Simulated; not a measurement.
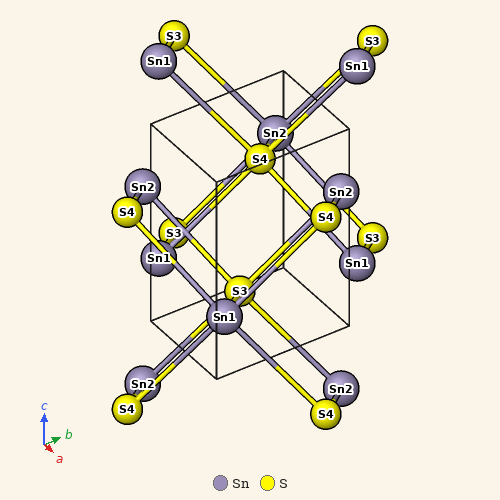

The system is SnS (Cmcm, No. 63; 4 atoms in the cell); the picture shows the reference structure. The cell is strained homogeneously, by one strain along x and y and another along z, with fractional coordinates fixed (x along [1 0 0], z along [0 0 1] of the conventional cell). The first coordinate is: strain along x and y; the second: strain along z. The grid has 5 × 5 points. Energies: meV/atom, counted from the lowest grid point. The reference cell is the one listed in the database, not relaxed at this level. Theory: DFT LDA, scalar-relativistic, plane waves, PAW. Settings: cutoff 420 eV, k-mesh 8×8×8, gaussian smearing 0.05 eV, no spin polarisation.

Its coordinates:

```
CELL_PARAMETERS angstrom
2.07400 -5.74000 0.00000
2.07400 5.74000 0.00000
0.00000 0.00000 4.17700
ATOMIC_POSITIONS crystal
Sn 0.88000 0.12000 0.25000
Sn 0.12000 0.88000 0.75000
S 0.65100 0.34900 0.25000
S 0.34900 0.65100 0.75000
```

Range: strain along x and y from −5.0 to 5.0 %; strain along z from −5.0 to 5.0 %.

### What will the energy surface look like?

The lowest grid point is at strain along x and y = −2.5 %, strain along z = −5.0 %. It lies on the edge of the grid, but the force there points inwards, so the minimum lies inside the range. The highest grid point, strain along x and y = 5.0 %, strain along z = 5.0 %, lies 252 meV/atom above the lowest.

| strain along z ↓, strain along x and y → | −5.0 | −2.5 | 0.0 | 2.5 | 5.0 |
| --- | --- | --- | --- | --- | --- |
| 5.0 | 55 | 70 | 111 | 173 | 252 |
| 2.5 | 32 | 41 | 77 | 135 | 211 |
| 0.0 | 17 | 19 | 49 | 103 | 175 |
| −2.5 | 11 | 5 | 29 | 77 | 145 |
| −5.0 | 14 | 0 | 17 | 59 | 121 |

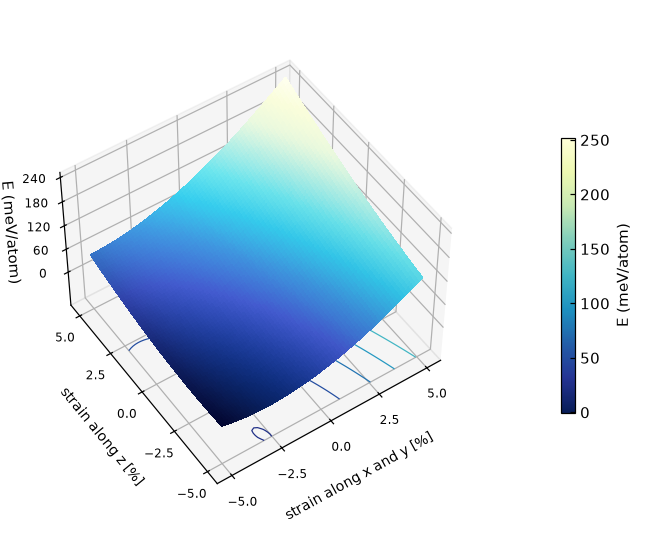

In the figure: a relief with its contours projected below. Between grid points the surface is interpolated.
